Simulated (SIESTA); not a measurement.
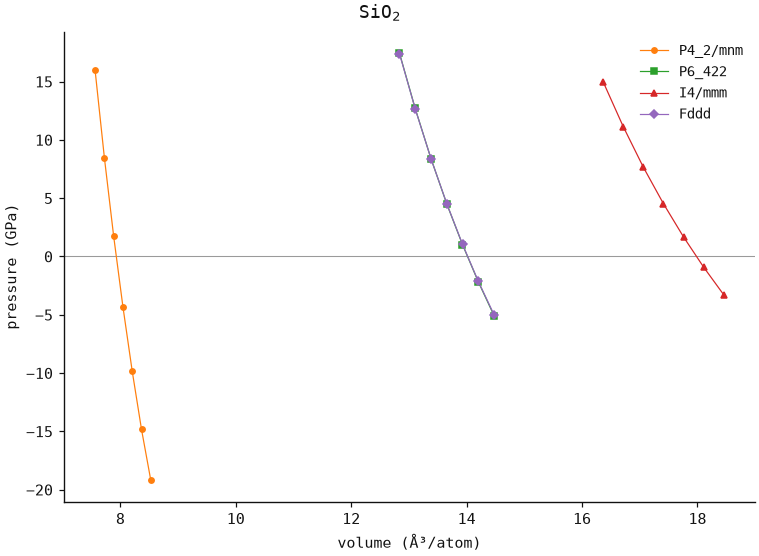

Method: DFT in numerical atomic orbitals with pseudopotentials, no spin polarisation; energies at scaled volumes of the given cell, shape and fractions fixed, counted from the fit's minimum, third-order Birch-Murnaghan fit (SIESTA 5.4.2). Level: PBEsol.

occupations Fermi–Dirac; smearing width 0.05 eV; potentials PseudoDojo 0.4 standard, converted to PSML, two zetas on semicore shells.

**Figure.** Pressure against volume, with one curve for each structure, for SiO₂.

Settings that differ: P4_2/mnm: k mesh 4×4×8; P6_422: k mesh 4×4×4; I4/mmm: k mesh 4×4×4; Fddd: k mesh 5×5×5.

The fitted equilibrium volumes, smallest first, are P4_2/mnm 7.928, P6_422 14.012, Fddd 14.015, I4/mmm 17.979 Å³/atom. The fitted bulk moduli, smallest first, are I4/mmm 131.9, Fddd 165.2, P6_422 166.2, P4_2/mnm 306.7 GPa. For P4_2/mnm, the pressure falls from 15.96 GPa at volume 7.5618 Å³/atom to −19.20 GPa at 8.5271 Å³/atom, and changes sign near 7.93 Å³/atom. For P6_422, the pressure falls from 17.45 GPa at volume 12.84 Å³/atom to −5.07 GPa at 14.47 Å³/atom, and changes sign near 14.02 Å³/atom. For I4/mmm, the pressure falls from 14.97 GPa at volume 16.37 Å³/atom to −3.29 GPa at 18.46 Å³/atom, and changes sign near 17.98 Å³/atom.

Limits of the calculation: mulliken charges mean little with such far-reaching orbitals; the atomic fractions, and in a volume scan the shape, are frozen while scaling, which makes layered, chain and framework solids too stiff.

Wall time of the runs, where recorded: PBEsol single point (12 runs, 12 atoms), 2.8 to 13 min each; PBEsol equation of state (4 runs, 6 to 12 atoms), 10 to 60 min each. They ran on one thread of various Arm Neoverse and Intel Xeon processors. The times give a sense of scale, and aren't a controlled comparison. The hosts were shared with other jobs.
